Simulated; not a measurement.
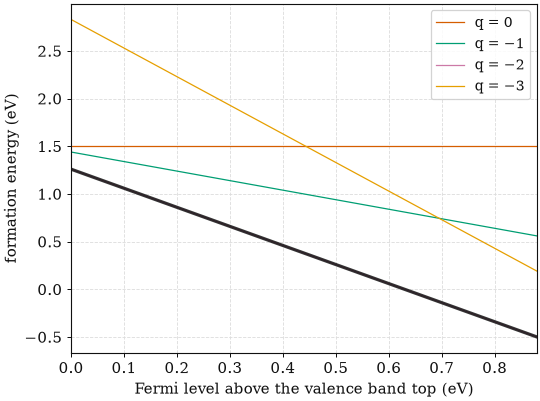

Formation energy of each charge state against the Fermi level for vacancy (removed Ge) in GeSe. The thick line follows the lowest charge state; the axis spans the host's computed gap.

Of the charges run, −2 is the lowest at every Fermi level in the gap, so no transition level between them lies inside it. Of the charges run, the lowest is −2 at the valence band top, −2 at mid-gap and −2 at the conduction band bottom, 0.88 eV higher. With the Fermi level at mid-gap the formation energy is 0.4 eV against the elements' standard states.

Computed with an electronic-structure code: charge states of a point defect in a periodic supercell, each relaxed, energies over the elements' standard states with the Fermi level at the host's valence band top, point-charge and potential alignment terms added, no band filling term, levels over that top; plane waves with PAW datasets; energies extrapolated to zero smearing. Level: PBE, allowed.

- host atoms in supercell: 32
- wave cutoff: 420 eV
- k mesh: 2×2×2
- occupations: Gaussian
- smearing width: 0.01 eV
- k shift: (0.5, 0.5, 0.5) (mesh steps)
- start displacement: 0 Å
- defect kind: vacancy
- removed element: Ge
- defect place: (0.1267, 0.25, 0.1207) (fraction of the host cell vector)
- host gap: 0.88 eV
- static dielectric xx yy zz: (18.07, 27.64, 21.18)

Cell as given: a = 11.194 Å, b = 3.880 Å, c = 4.534 Å, α = 90.00°, β = 90.00°, γ = 90.00°; 8 atoms.

Keep in mind: a crossing between the sampled k points may be missed; bands overlap; charged cell in a neutralising background; coarse k mesh; potential alignment in doubt; small supercell; starting moments lost; symmetry that the supercell leaves at the site kept.

Wall-clock times: PBE single point (32 atoms), 18 s on 4 threads of Arm Neoverse V1; PBE relaxation (4 runs, 31 atoms), 3.9 to 10 min each on 4 threads of Intel Xeon Platinum 8259CL (Skylake/Cascade Lake). Launch command: `dft run input.yaml --threads 4 --pin off --max-ram 10240MiB --backend cpu --events-out ev --progress --plain --runs-dir out`. This isn't a like-for-like benchmark. The machines were shared, and the program was a development build.
